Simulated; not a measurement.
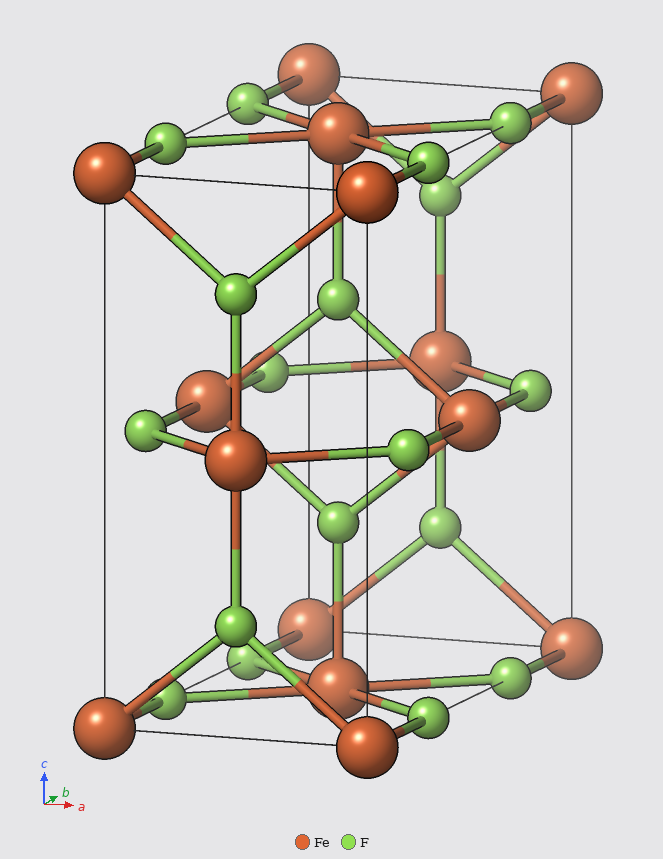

Ball-and-stick drawing of the structure, looking slightly off an axis. The frame is the cell (the run's own, in a reduced setting); atoms at its boundary are shown with their periodic copies.

```xyz
12
Lattice="0.0000 0.0000 -3.3257 -4.7172 -4.7172 0.0000 -4.7172 4.7172 0.0000" Properties=species:S:1:pos:R:3 pbc="T T T"
Fe   -4.7172    4.7172   -3.3257
Fe   -4.7172    0.0000   -3.3257
Fe   -2.3586    2.3586   -1.6629
Fe   -2.3586   -2.3586   -1.6629
F    -3.3064   -3.3064    0.0000
F    -3.3064    1.4108    0.0000
F    -8.4866   -0.9478   -1.6629
F    -3.7694   -0.9478   -1.6629
F    -6.1280   -1.4108    0.0000
F    -1.4108   -1.4108    0.0000
F    -5.6651   -3.7694   -1.6629
F    -5.6651    0.9478   -1.6629
```

Results below were computed with DFT, PAW plane waves, r2SCAN; the settings were wavefunction cutoff 500 eV, k-points about 0.27 Å⁻¹ apart, Fermi-Dirac smearing of 0.1 eV, collinear spins.

Q: Describe the magnetic solution.

A: In the lowest state found: antiferromagnetic (within this cell). Site moments: 2 Fe +3.4 μB and 2 Fe −3.4 μB. The net spin moment of the whole cell is 0.0 μB.

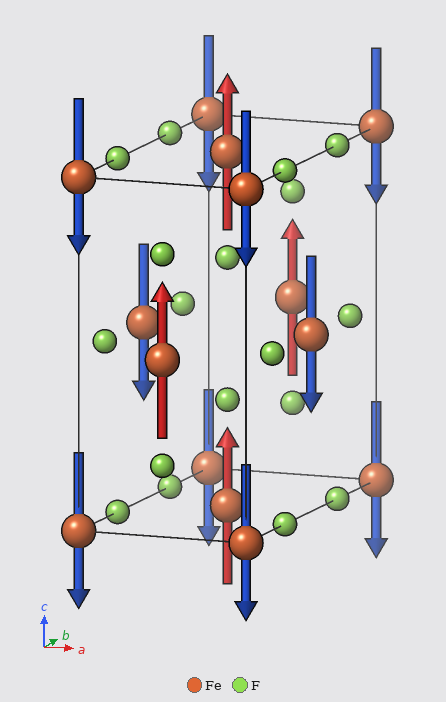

Arrows are the site magnetic moments above 0.25 μB (those induced on non-metal atoms are left out); longer means larger, and red and blue are up and down (without spin-orbit coupling the axis itself is arbitrary).

Provenance: a structure as deposited in the Crystallography Open Database, scaled to 101.5 % of the listed volume. The atoms were relaxed in a fixed cell with the program, DFT, PAW plane waves, r2SCAN.

The run behind this (12 atoms in its input) needed 5.6 min of wall time on 2 threads of Intel Xeon Platinum 8488C (Sapphire Rapids). Launch command: `dft run input.yaml --threads 2 --pin off --max-ram 4096MiB --backend cpu --events-out ev --progress --plain --runs-dir out`. The host was shared, so the time is rough. The program was a development build.
